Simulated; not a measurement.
Input file:

```
crystal:
  lattice:
    - [0.0, 3.1780261986, 3.1780261986]
    - [3.1780261986, 0.0, 3.1780261986]
    - [3.1780261986, 3.1780261986, 0.0]
  atoms:
    - { symbol: Ce, position: [0.0, 0.0, 0.0], spin: 1.0 }
    - { symbol: Sb, position: [0.5, 0.5, 0.5] }
hamiltonian:
  xc: rpbe
  pseudopotentials: { kind: paw }
  dispersion: d3bj
magnetization:
  spin_polarized: true
kpoints:
  mp_grid: { grid: [7, 7, 7] }
scf:
  occupations: { method: fermi_dirac, width: 0.05 }
output:
  forces: true
  stress: true
  eigenvalues: true
  write_density: true
  write_potential: true
  elf: true
  volumetric_format: npy
```

Command:

```sh
dft run input.yaml --threads 2 --pin off --max-ram 5120MiB --backend cpu --events-out ev --progress --plain --runs-dir out
```

Below, planes, directions and counts refer to the conventional cell (a = 6.36 Å, b = 6.36 Å, c = 6.36 Å, α = 90.00°, β = 90.00°, γ = 90.00°).

Space group Fm-3m; computed pressure about −16 GPa in this cell; the SCF solution may not be the lowest one; no Hubbard U on the f states and no spin–orbit coupling; spin-polarised.

Method: Kohn-Sham DFT of a periodic cell, RPBE with D3(BJ), built-in PAW.

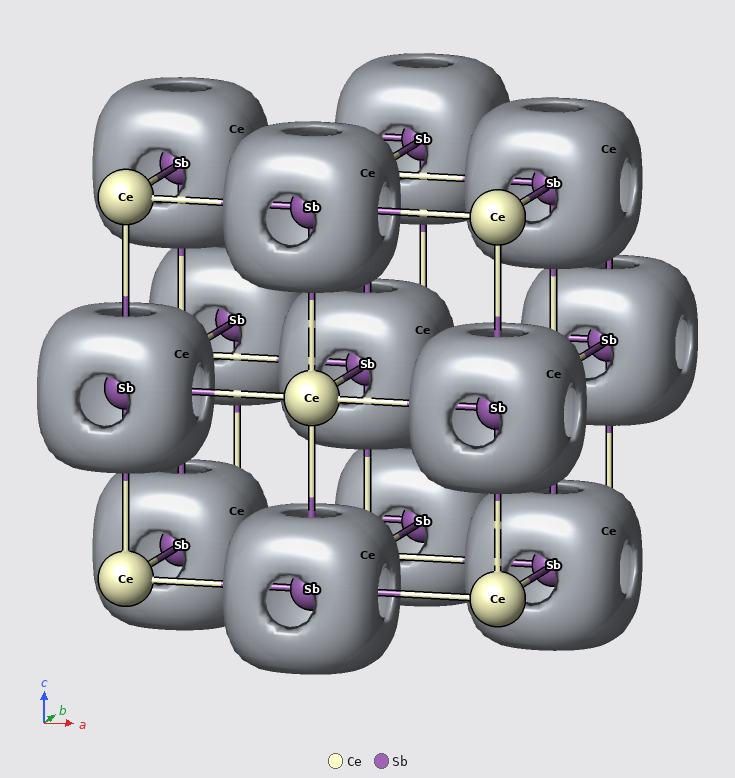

CeSb. Isosurface of the ELF at 0.6 (grey), seen slightly off an axis. Core shells and regions of very low density are left out. Sticks mark near contacts.

Core electrons are frozen (PAW), and the valence fields are smoothed inside the atomic spheres.

**What do the ELF domains correspond to?**

The surface consists of four regions wrapped around Sb (the valence shell of each), counted in one cell of 8 atoms. Regions shared between cells count once. Along the contacts the grid gives the following. Ce–Sb (3.18 Å): the ELF peaks at about 0.60 in the valence shell of Sb, 1.3 Å from its nucleus, and drops to about 0.25 between the two atoms (no shared electron pair shows on this line).

The RPBE+D3(BJ) single point behind this (2 atoms in its input) needed 5.6 s (wall time) on 2 threads of Arm Neoverse V1, with a peak memory of 0.41 GiB. The host was shared, and the program was a development build.
